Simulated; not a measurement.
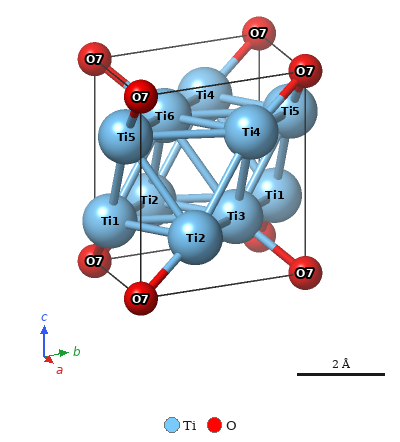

**Figure 1.** The structure as given in the input (ball-and-stick view of the cell of the calculation, seen slightly off an axis; atoms are numbered from 1 in the order of the input). An atom can appear more than once, as a periodic image.

**Band-structure calculation, with input and output: Ti6O**

The run: band-structure calculation of Ti6O (P-31m, 7 atoms in the cell). Method and program: DFT r2SCAN, scalar-relativistic, plane waves, PAW, no spin polarisation.

The structure derives from an entry of the Crystallography Open Database. Figures and captions count atoms from 1; the log counts them from 0 in places.

### The input
```yaml
crystal:
  lattice:
    - [5.1032771117, 0.0, 0.0]
    - [-2.5516385559, 4.4195676213, 0.0]
    - [0.0, 0.0, 4.7262844427]
  atoms:
    - { symbol: Ti, position: [0.3305447244, 0.0, 0.2602583414] }
    - { symbol: Ti, position: [0.0, 0.3305447244, 0.2602583414] }
    - { symbol: Ti, position: [0.6694552756, 0.6694552756, 0.2602583414] }
    - { symbol: Ti, position: [0.0, 0.6694552756, 0.7397416586] }
    - { symbol: Ti, position: [0.6694552756, 0.0, 0.7397416586] }
    - { symbol: Ti, position: [0.3305447244, 0.3305447244, 0.7397416586] }
    - { symbol: O, position: [0.0, 0.0, 0.0] }
basis:
  ecutwfc: 500
kpoints:
  mp_grid: { grid: [12, 12, 8] }
  band_path:
    path:
      - [[0.0, 0.0, 0.0], [0.5, 0.0, 0.0], [0.33333333, 0.33333333, 0.0], [0.0, 0.0, 0.0], [0.0, 0.0, 0.5], [0.5, 0.0, 0.5], [0.33333333, 0.33333333, 0.5], [0.0, 0.0, 0.5]]
      - [[0.5, 0.0, 0.5], [0.5, 0.0, 0.0]]
      - [[0.33333333, 0.33333333, 0.5], [0.33333333, 0.33333333, 0.0], [0.33333333, 0.33333333, -0.5]]
    npoints: 14
hamiltonian:
  xc: r2scan
scf:
  occupations: { method: gaussian, width: 0.1 }
  n_extra_bands: 17
output:
  forces: true
  stress: true
  eigenvalues: true
  populations: true
  dos: { projected: true, de: 0.02, nscf_kmesh: { grid: [18, 18, 12] } }
  bader: true
  write_density: true
  write_potential: true
  elf: true
  volumetric_format: npy
```

Hardware: 2 threads of Intel Xeon @ 2.50GHz (Skylake/Cascade Lake), 189 GiB of memory available, shared host.

Command:
```bash
dft run input.yaml --threads 2 --pin off --max-ram 5120MiB --backend cpu --events-out ev --progress --plain --runs-dir out
```

### The program's output
```
scf.n_extra_bands = 17 over 39 filled bands (N_el = 78.0): the run solves 56 bands
Engine: dft, x86_64-unknown-linux-gnu
Pseudopotentials: kind: paw
Pseudopotential: Ti, paw, valence charge 12, recommended cutoff 500 eV (meta_gga), Ti.paw
Pseudopotential: O, paw, valence charge 6, recommended cutoff 500 eV (meta_gga), O.paw
Functional definition: r2SCAN
  parameter k0 = 0.174
  parameter k1 = 0.065
  parameter a1 = 4.9479
  exchange = r2scan_x(k0 = k0, k1 = k1, a1 = a1)
  correlation = r2scan_c
Crystal: 7 atoms, lattice volume = 106.598 Å³
Basis set: ecut = 500 eV, 2765 PW (Γ), exchange–correlation on 160×160×144 points (64 copies of the dense FFT grid, shifted against one another)
Bands: 56, of which v1, the nominal top of the filled ones, is band 39 counted from 1 (38 counted from 0)
Symmetry: 12 space group operations
Space group: P-31m (ITA 162), of the structure as read, at distance tolerance 4.7e-5 Å
k-points: 131 of 1152
Non-local potential: Ti, projectors of the file, l = 0: 3, l = 1: 2, l = 2: 3, l = 3: 1
Non-local potential: O, projectors of the file, l = 0: 2, l = 1: 2, l = 2: 1
PAW form: soft (Blöchl's): semilocal exchange-correlation on the pseudo side does not see the compensation charge
PAW frozen core: Ti, regenerated for the run's functional (the file was generated under x = pbe(κ = 0.804, μ = 0.2195149727645171), c = pbe(β = 0.06672455060314922))
PAW frozen core: O, regenerated for the run's functional (the file was generated under x = pbe(κ = 0.804, μ = 0.2195149727645171), c = pbe(β = 0.06672455060314922))
PAW one-centre angular grid: Ti, 590 points (default); XC on 160 Gauss nodes
PAW one-centre angular grid: O, 302 points (default); XC on 160 Gauss nodes
Initial density: superposition of atomic densities (neutral atoms: chi_scale 0, normalization atom), corrected by the library's trained network
Initial wavefunctions: pseudopotential atomic-orbital guess
Functional: x = r2scan, c = r2scan; τ floored in thin density (d = 2e-4 eV/Å³)
SCF iter   1: F=—  HF=-15598.248206 eV  |F-HF|=—  |Δ(HF+E_count)|=         —  Δρ=1.76e-2  dr2=3.12e-1  dr2_τ=1.46e-1  ethr=1.77e-3  ⟨swp⟩=4.1  Hψ=26442  notcnv=0
preconditioner: auto → Kerker (q_TF=auto, 2.590 Å⁻¹)  [metal: Δε(μ)=0.004 eV  Ē_g=4.974 eV  σ=0.100 eV  W_gap=0.02  n_scr=26 (ndim 8)  ℏωp=19.0 eV  f_vac=0.000  D(μ)=3.87/eV (n_scr^D=26)]
SCF iter   2: F=—  HF=-15598.432225 eV  |F-HF|=—  |Δ(HF+E_count)|=   1.84e-1  Δρ=6.38e-3  dr2=3.95e-2  dr2_τ=3.59e-3  ethr=4.00e-4  ⟨swp⟩=3.0  Hψ=14557  notcnv=0  defer=1153
SCF iter   3: F=—  HF=-15598.432559 eV  |F-HF|=—  |Δ(HF+E_count)|=   3.33e-4  Δρ=2.69e-3  dr2=5.63e-3  dr2_τ=5.40e-4  ethr=5.07e-5  ⟨swp⟩=2.0  Hψ=8054  notcnv=0  defer=1153
SCF iter   4: F=—  HF=-15598.435126 eV  |F-HF|=—  |Δ(HF+E_count)|=   2.57e-3  Δρ=9.99e-4  dr2=8.80e-4  dr2_τ=1.04e-4  ethr=7.22e-6  ⟨swp⟩=2.0  Hψ=8331  notcnv=0  defer=1153
SCF iter   5: F=—  HF=-15598.435038 eV  |F-HF|=—  |Δ(HF+E_count)|=   8.79e-5  Δρ=2.62e-4  dr2=8.26e-5  dr2_τ=3.10e-6  ethr=1.13e-6  ⟨swp⟩=2.0  Hψ=7243  notcnv=0  defer=1153
SCF iter   6: F=—  HF=-15598.435052 eV  |F-HF|=—  |Δ(HF+E_count)|=   1.45e-5  Δρ=8.55e-5  dr2=8.08e-6  dr2_τ=3.14e-7  ethr=1.06e-7  ⟨swp⟩=2.0  Hψ=8258  notcnv=0  defer=1153
SCF iter   7: F=—  HF=-15598.435053 eV  |F-HF|=—  |Δ(HF+E_count)|=   7.45e-7  Δρ=1.68e-5  dr2=3.88e-7  dr2_τ=1.09e-8  ethr=1.04e-8  ⟨swp⟩=2.0  Hψ=8166  notcnv=0  defer=1153
SCF iter   8: F=-15598.435053 eV  HF=-15598.435053 eV  |F-HF|=2.06e-9  |Δ(HF+E_count)|=   6.46e-8  Δρ=3.59e-6  dr2=1.37e-8  dr2_τ=7.68e-10  ethr=1.28e-10  ⟨swp⟩=11.8  Hψ=40636  notcnv=0
SCF 1 converged in 8 iterations: F = -15598.435053 eV  dr2 = 1.37e-8
  greatest PAW one-centre occupation: 1.001 electrons in one spin orbital (limit 2), on the Ti atom at site 5 (counted from 0), in its partial waves of l = 1
NSCF: frozen V_eff on 143 k-points
NSCF: frozen V_eff on 394 k-points
SCF converged after 8 iterations
Free energy (F): -15598.435053 eV
Harris-Foulkes:  -15598.435053 eV  (|F-HF|=2.06e-9)
Internal energy: -15598.414228 eV  (E = F + TS)
E sigma→0 (E₀):  -15598.424641 eV
Entropy (-TS):   -0.020825 eV (-2.975 meV/atom)
Fermi energy:    13.838790 eV
--- Per-component energies (eV) ---
  E_band       = -994.631428
  E_kinetic    = 1814.142064
  E_local      = -5148.019454  (includes V_loc(G=0)·N_el)
  E_nonlocal   = 89.180377
  E_hartree    = 2104.682954
  E_xc         = -632.621713
  E_vxc        = -904.511402  (∫ρ·V_xc dr)
  E_paw        = -6499.600176  (= ΣΔE_a)
  E_vpaw       = -1116.070097  (= ΣTr[D̂ρ^β])
  E_aug_tail   = 0.001540  (compensation charges beyond the density's cutoff)
  E_vtau       = 61.284595  (kinetic-family band-sum trace: ∫τ·v_τ [+ j·A + Jᵃ·Aᵃ] dr)
  E_ewald      = -7324.627137
  E_core_change = -1.552684  (= ΣΔE_core)
  E_smearing   = -0.020825  (= −TS)
  E_closure    = -0.000000  (closes the sum)
  Σ components = -15598.435053   (vs F -15598.435053, Δ=0.00e0)
--- Forces (eV/Å), atoms counted from 1 ---
  atom   1  Ti    -0.00348269    -0.00000000     0.00272930
  atom   2  Ti     0.00174135    -0.00301610     0.00272930
  atom   3  Ti     0.00174135     0.00301610     0.00272930
  atom   4  Ti    -0.00174135     0.00301610    -0.00272930
  atom   5  Ti     0.00348269     0.00000000    -0.00272930
  atom   6  Ti    -0.00174135    -0.00301610    -0.00272930
  atom   7  O      0.00000000     0.00000000     0.00000000
  max |Σ_I F_I| component: 1.39e-17 eV/Å
--- Stress (GPa, compression-positive) ---
        0.009940      -0.000000      -0.000000
       -0.000000       0.009940       0.000000
       -0.000000       0.000000      -0.022485
  P = ⅓ Tr σ = -0.0009 GPa (-0.009 kbar)
--- Band table (eV; the first three rows and the last of 131) ---
  k-point 0: bands = ["-45.4706", "-45.3376", "-45.3240", "-45.3240", "-45.3183", "-45.3183", "-21.1004", "-20.8229", "-20.7178", "-20.6968", "-20.6968", "-20.6601", "-20.6601", "-20.6036", "-20.6036", "-20.5939", "-20.5182", "-20.5182", "-20.5000", "-20.3620", "-20.3620", "-20.3054", "-20.2693", "-20.2693", "-8.2337", "6.3513", "6.4722", "6.4722", "7.9968", "11.8167", "12.1418", "12.2241", "12.2555", "12.2555", "12.5240", "12.6839", "12.6839", "13.6398", "14.0304", "14.0304", "14.5322", "14.5322", "14.7294", "15.0454", "15.0454", "15.4147", "15.6168", "15.6168", "15.8192", "15.8192", "16.5698", "16.9303", "16.9303", "16.9388", "16.9388", "17.2295"]
  k-point 1: bands = ["-45.4659", "-45.3423", "-45.3238", "-45.3238", "-45.3185", "-45.3185", "-21.0762", "-20.8112", "-20.7464", "-20.7464", "-20.7103", "-20.6846", "-20.6846", "-20.6067", "-20.5635", "-20.5635", "-20.5077", "-20.4835", "-20.4835", "-20.3587", "-20.3587", "-20.3316", "-20.2721", "-20.2721", "-8.2293", "6.2980", "6.4620", "6.4620", "8.1688", "11.6973", "12.2348", "12.2625", "12.3071", "12.3071", "12.5482", "12.7403", "12.7403", "13.5597", "13.9582", "13.9582", "14.4593", "14.4593", "14.6722", "14.9819", "14.9819", "15.3970", "15.6668", "15.6668", "15.8983", "15.8983", "16.4600", "16.9328", "16.9328", "16.9894", "16.9894", "17.0037"]
  k-point 2: bands = ["-45.4529", "-45.3556", "-45.3232", "-45.3232", "-45.3191", "-45.3191", "-21.0081", "-20.8086", "-20.8086", "-20.7774", "-20.7362", "-20.7362", "-20.6894", "-20.6445", "-20.5293", "-20.5020", "-20.5020", "-20.4298", "-20.4298", "-20.4034", "-20.3494", "-20.3494", "-20.2798", "-20.2798", "-8.2190", "6.1918", "6.4376", "6.4376", "8.6254", "11.3650", "12.3569", "12.3927", "12.4490", "12.4490", "12.6133", "12.8945", "12.8945", "13.4216", "13.7695", "13.7695", "14.3081", "14.3081", "14.5288", "14.7981", "14.7981", "15.3675", "15.8154", "15.8154", "16.0869", "16.0869", "16.1723", "16.5215", "16.9623", "16.9623", "17.0511", "17.0511"]
  k-point 130: bands = ["-45.3908", "-45.3812", "-45.3812", "-45.3158", "-45.3123", "-45.3123", "-21.0004", "-20.8133", "-20.8133", "-20.7315", "-20.7217", "-20.7217", "-20.6466", "-20.6167", "-20.6167", "-20.4743", "-20.4743", "-20.4542", "-20.4079", "-20.4079", "-20.4057", "-20.3233", "-20.3233", "-20.3134", "-8.2078", "6.2956", "6.2956", "6.4685", "10.5079", "10.5079", "11.0897", "12.0465", "12.0465", "12.2278", "12.3993", "12.3993", "12.6965", "13.5046", "13.5046", "14.4963", "14.5983", "14.5983", "14.7265", "14.7265", "14.7577", "15.7382", "15.7382", "15.9602", "16.5150", "16.5150", "16.5511", "16.5511", "16.6142", "16.7357", "16.8927", "17.2060"]
--- Löwdin populations: 7 sites ---
  site symbol       q [e]
     0     Ti     11.7250
     1     Ti     11.7250
     2     Ti     11.7250
     3     Ti     11.7250
     4     Ti     11.7250
     5     Ti     11.7250
     6      O      6.7044
  spilling = 0.012123 (of n_electrons = 78.000000)
--- Bader charges: 7 sites ---
  site symbol  charge [e]  shift [e]
     0     Ti      0.2506     0.0000
     1     Ti      0.2504     0.0000
     2     Ti      0.2502     0.0000
     3     Ti      0.2504     0.0000
     4     Ti      0.2505     0.0000
     5     Ti      0.2502     0.0000
     6      O     -1.5024     0.0001
  estimated error of the sums over rays = 6.5e-4 e
```

### File bader_charges.tsv
```
# site	symbol	x_ang	y_ang	z_ang	partial_charge_e	electrons	volume_ang3	relative_density_drop	shared_charge_e	partial_wave_shift_e
# quadrature_error_electrons = 6.5e-4
0	Ti	1.6869	0.0000	1.2301	0.25056	21.74944	16.14	-	0.25056	0.00001
1	Ti	-0.8434	1.4609	1.2301	0.25044	21.74956	16.14	-	0.25044	0.00001
2	Ti	1.7082	2.9587	1.2301	0.25024	21.74976	16.15	-	0.25024	0.00001
3	Ti	-1.7082	2.9587	3.4962	0.25045	21.74955	16.14	-	0.25045	0.00001
4	Ti	3.4164	0.0000	3.4962	0.25053	21.74947	16.14	-	0.25053	0.00001
5	Ti	0.8434	1.4609	3.4962	0.25020	21.74980	16.15	-	0.25020	0.00001
6	O	0.0000	0.0000	0.0000	-1.50241	9.50241	9.73	-	-1.50241	0.00005
```

### File populations.tsv
```
# site	symbol	l	j	q
# orbitals = lowdin
# n_electrons = 78.000000
# spilling = 0.012123
0	Ti	0_3S	-	1.924266
0	Ti	0_4S	-	0.875831
0	Ti	1_3P	-	5.989862
0	Ti	2_3D	-	2.935035
1	Ti	0_3S	-	1.924266
1	Ti	0_4S	-	0.875831
1	Ti	1_3P	-	5.989862
1	Ti	2_3D	-	2.935035
2	Ti	0_3S	-	1.924266
2	Ti	0_4S	-	0.875831
2	Ti	1_3P	-	5.989862
2	Ti	2_3D	-	2.935035
3	Ti	0_3S	-	1.924266
3	Ti	0_4S	-	0.875831
3	Ti	1_3P	-	5.989862
3	Ti	2_3D	-	2.935035
4	Ti	0_3S	-	1.924266
4	Ti	0_4S	-	0.875831
4	Ti	1_3P	-	5.989862
4	Ti	2_3D	-	2.935035
5	Ti	0_3S	-	1.924266
5	Ti	0_4S	-	0.875831
5	Ti	1_3P	-	5.989862
5	Ti	2_3D	-	2.935035
6	O	0_2S	-	1.738309
6	O	1_2P	-	4.966119
```

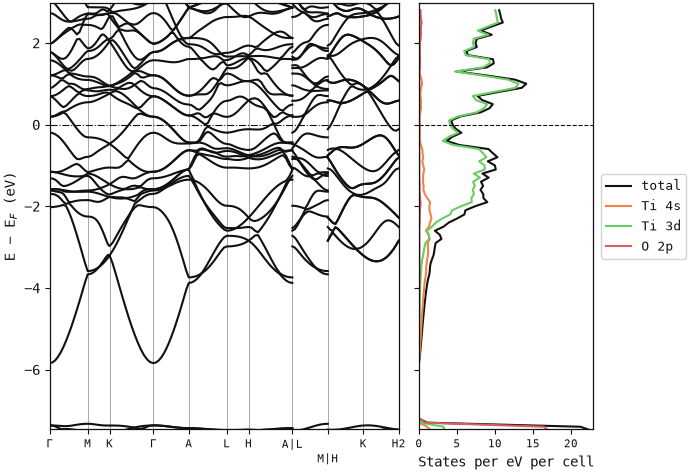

**Figure 2.** Band structure along Γ–M–K–Γ–A–L–H–A|L–M|H–K–H2 and density of states (projected on Löwdin-orthogonalised atomic shells), with energies from the Fermi level. Bands cross the Fermi level: a metal at this level of theory.

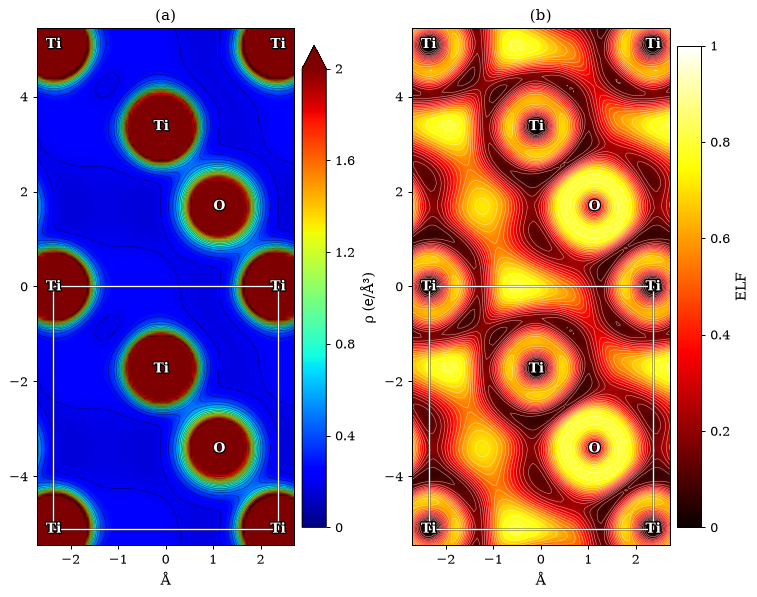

**Figure 3.** (a) valence charge density (pseudo); (b) electron localisation function on the (11̄0) plane of the conventional cell. Atoms in the plane: Ti and O. Ti–O (2.09 Å): ρ at the midpoint is about 0.47 e/Å³; the ELF is about 0.10 at the midpoint; a polar contact without a shared pair, in a metal. Ti–Ti (2.85 Å): ρ at the midpoint is about 0.19 e/Å³; the ELF is about 0.20 at the midpoint; no shared electron pair. Ti–Ti (3.01 Å): ρ is about 0.18 e/Å³ halfway; the ELF is about 0.30 at the midpoint (no shared electron pair). Away from the nuclei the density in this plane falls to 0.16 e/Å³ at its lowest.  The strong features right at Ti lie inside the PAW spheres (semicore, d or f shells) and say nothing about bonding. The fields are those of the smooth PAW valence density.

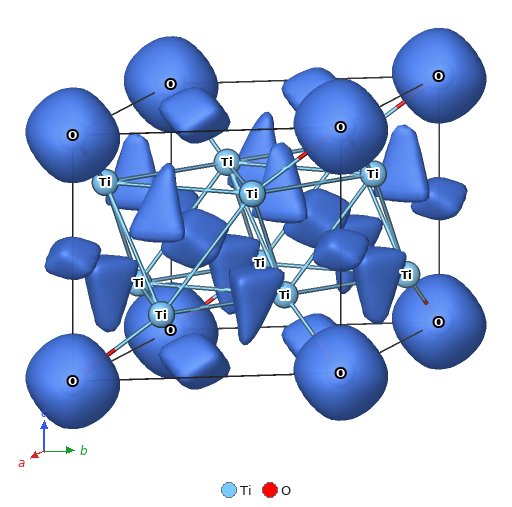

**Figure 4.** Isosurface of the ELF at 0.6 (blue), seen slightly off an axis. Only the valence region is drawn (cores and ρ < 0.01 e/Å³ removed). Sticks mark near contacts. The outline is the cell set on symmetry axes. Values along some short contacts: Ti–O (2.09 Å): the ELF is about 0.10 at the midpoint (a polar contact without a shared pair, in a metal). Ti–Ti (2.83 Å): the ELF is about 0.25 at the midpoint (no localised pair between them).

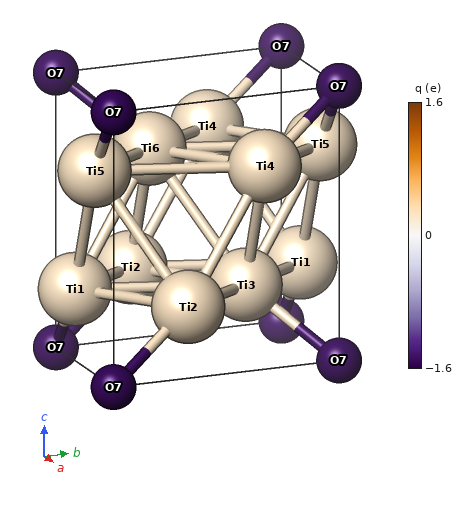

**Figure 5.** Bader charges, as the colour of each atom (ball-and-stick view of the cell of the calculation, seen slightly off an axis; atoms are numbered from 1 in the order of the input). By element: Ti +0.25 and O −1.50 e.

### Results in brief

```tsv
quantity	value
outcome	converged
space group (tolerance 0.01 Å)	P-31m (162)
electrons treated	78
free energy	−15598.4351 eV
Fermi energy	13.839 eV
gap on the k-point mesh	none (metallic)
pressure	0.00 GPa
largest force (length of the vector)	0.004 eV/Å
wall time	6.1 min (CPU time 12 min)
peak memory	1.9 GiB
```
